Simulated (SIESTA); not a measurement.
# A series of single points on Ge

System: Ge (Cmcm, 2 atoms in the cell).
Method: Kohn-Sham DFT of a periodic cell, LDA, PseudoDojo 0.4 standard, converted to PSML, no spin polarisation (SIESTA 5.4.2).

The 7 runs differ only in the geometry, by an even scaling of the cell at fixed fractional positions. The structure derives from a Materials Project entry.

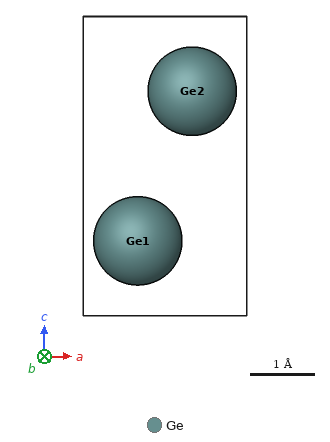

Figure 1. The structure of run 4 (spheres-only view of the cell of the calculation, along the b axis; atoms are numbered from 1 in the order of the input). An atom can appear more than once, as a periodic image.

## Input of run 4
```
SystemName                      Ge
SystemLabel                     Ge
NumberOfSpecies                 1
NumberOfAtoms                   2
%block ChemicalSpeciesLabel
  1  32 Ge
%endblock ChemicalSpeciesLabel

LatticeConstant                 1.0 Ang
%block LatticeVectors
     1.4880529250    -2.5946896100     0.0000000000
     1.4880529250     2.5946896100     0.0000000000
     0.0000000000     0.0000000000     4.7275957900
%endblock LatticeVectors
AtomicCoordinatesFormat         Fractional
%block AtomicCoordinatesAndAtomicSpecies
     0.3334466300     0.6665533700     0.2500000000  1  Ge
     0.6665533700     0.3334466300     0.7500000000  1  Ge
%endblock AtomicCoordinatesAndAtomicSpecies

%block kgrid.MonkhorstPack
   10   0   0  0.0
    0  10   0  0.0
    0   0   6  0.0
%endblock kgrid.MonkhorstPack
XC.Functional                   LDA
XC.Authors                      PW92
PAO.BasisSize                   DZP
PAO.EnergyShift                 0.003 Ry
Mesh.Cutoff                     800 Ry
OccupationFunction              FD
ElectronicTemperature           0.05 eV
MaxSCFIterations                120
SCF.MustConverge                false
SCF.Mixer.Method                Pulay
SCF.Mixer.Weight                0.25
SCF.Mixer.History               8
SCF.DM.Tolerance                5.0e-05
SCF.H.Tolerance                 1.0e-03 eV
WriteForces                     true
Charge.Mulliken                 end
%block PAO.Basis
  Ge 4
  n=4 0 2
    5.960 0.000
  n=4 1 2
    8.098 0.000
  n=3 2 2
    3.189 0.000
  n=4 2 1
    8.098
%endblock PAO.Basis
```

Command:
```bash
siesta Ge.fdf > Ge.out 2>&1
```

Lattice vectors (Å) and fractional positions of run 4:
```
   1.488053   -2.594690    0.000000
   1.488053    2.594690    0.000000
   0.000000    0.000000    4.727596
Ge  0.333447  0.666553  0.250000
Ge  0.666553  0.333447  0.750000
```

Run 5 differs from it as follows:
```diff
-     1.4880529250    -2.5946896100     0.0000000000
-     1.4880529250     2.5946896100     0.0000000000
-     0.0000000000     0.0000000000     4.7275957900
+     1.4979078673    -2.6118734857     0.0000000000
+     1.4979078673     2.6118734857     0.0000000000
+     0.0000000000     0.0000000000     4.7589052838
```

## Results, with one run withheld

| run | volume per atom (Å³) | free energy per atom, from the lowest run given (meV) | pressure (GPa) |
| --- | --- | --- | --- |
| 1 | 17.158 | 18.32 | 5.56 |
| 2 | 17.523 | 7.98 | 3.57 |
| 3 | 17.888 | 1.99 | 1.71 |
| 4 | 18.253 | 0.00 | 0.06 |
| 5 | 18.618 | ? | ? |
| 6 | 18.984 | 6.55 | −2.82 |
| 7 | 19.349 | 14.37 | −4.00 |

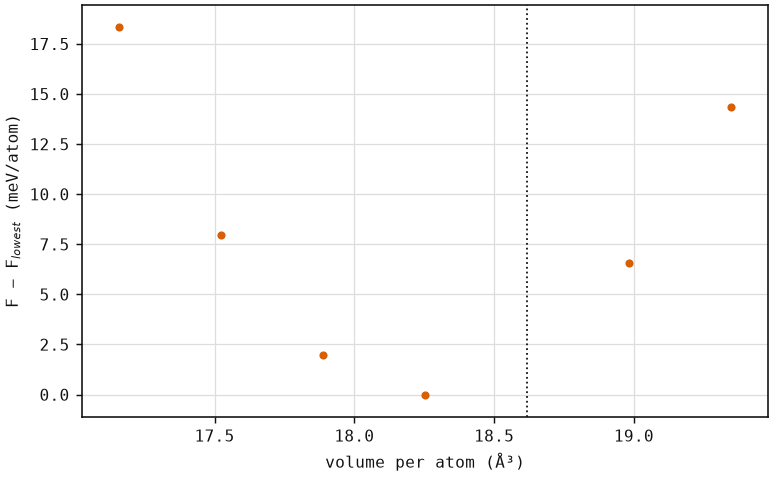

Figure 2. Free energy per atom of the runs given; the dotted line marks run 5.

What should run 5 give?

A cubic polynomial in V^(−2/3) (the Birch–Murnaghan form), fitted to the 6 runs given, misses them by at most 0.02 meV per atom. With x = V^(−2/3) − 0.14471 Å⁻², it reads F = 0.14656 + 512.38 x + 4.8616e+05 x² − 32340 x³ (meV per atom). At run 5 it gives 1.63 meV per atom, and the run itself gives 1.65. The slope of the fit gives a pressure −dF/dV of −1.45 GPa there, and the run prints −1.45 GPa. The fit has its minimum at 18.265 Å³ per atom, where V d²F/dV² gives 78.8 GPa. Cell shape and fractional positions are held, so this is the stiffness under even scaling; the relaxed bulk modulus wasn't computed.

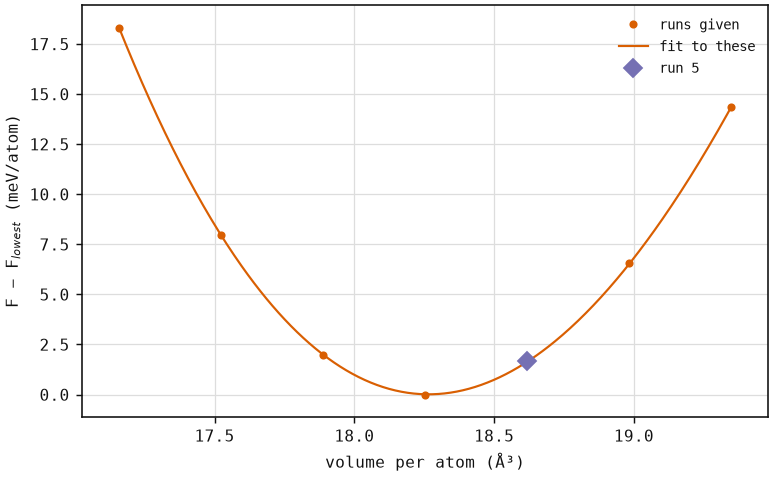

Figure 3. The fit and the withheld run.

## Some lines of the output (run 5)
```
[...]
outcell: Cell volume (Ang**3)        :     37.2370
stepf: Fermi-Dirac step function
siesta: Etot    =     -4855.014089
siesta: FreeEng =     -4855.022327
        iscf     Eharris(eV)        E_KS(eV)     FreeEng(eV)     dDmax    Ef(eV) dHmax(eV)
siesta: E_KS(eV) =            -4855.0585
siesta: E_KS - E_eggbox =     -4855.0585
siesta: Etot    =     -4855.058498
siesta: FreeEng =     -4855.066524
siesta:         Fermi =      -4.969336
siesta: Cell volume =         37.236967 Ang**3
    Orbital volume contribution        =           2.384401 eV
```

Notes: Points of doubt noted for this run: mulliken charges of long orbitals. With a small basis of atomic orbitals these values can differ much from converged plane-wave results.

Timing: 7 timed runs behind this (LDA single point; inputs of 2 atoms) needed 1.7 to 2.1 min of wall time each (median 1.9 min), on one thread of Intel Xeon Platinum 8259CL (Skylake/Cascade Lake). Launch command of the longest: `siesta < Ge.fdf > Ge.out 2>&1`. The hosts were shared, so the times are rough.
